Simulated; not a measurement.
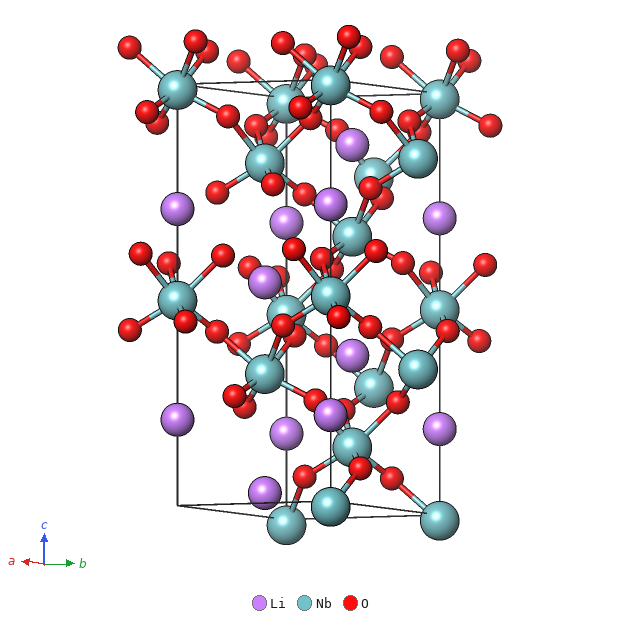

LiNbO₃ (space group R3c, No. 161). Coordinates: the geometry relaxed with DFT, PAW plane waves, pbesol.

Bonds are taken as Nb–O below 2.4 Å; Li is left out of the net, as the electropositive filling of the structure; no other contact counts. Simplification: prune 0- and 1-connected atoms, fold 2-connected ones into links.

Question: What kind of net remains, and which atoms are its nodes?

Answer: A uninodal 6-connected, three-periodic net: Nb is a 6-connected node. O becomes part of the edges.

Question: Does the net have a name?

Answer: It is the pcu net, known from NaCl, ReO3 and the B-X framework of perovskite.

Question: Is the net interpenetrated?

Answer: It is a single net, without interpenetration.

Question: How many nodes does the smallest cycle have?

Answer: Four.

Question: Give the point symbol of each node (shortest cycle at each angle).

Answer: Nb: 4¹²·6³.

The simplified net, drawn on the atoms' positions. Nodes are coloured by element. Edges to nodes outside the piece are drawn as stubs.

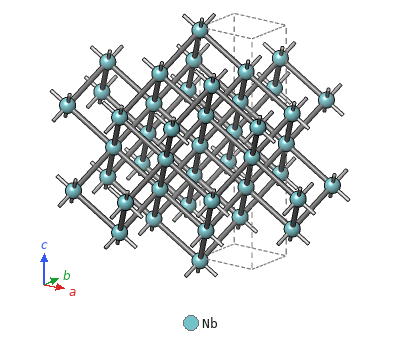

Run time: the run behind this (10 atoms in its input) took 79 s on 2 threads of Intel Xeon Platinum 8488C (Sapphire Rapids), with a peak memory of 0.44 GiB. The command was `dft run input.yaml --threads 2 --pin off --max-ram 2560MiB --backend cpu --events-out ev --progress --plain --runs-dir out`. The host was shared with other jobs. The program was a development build.
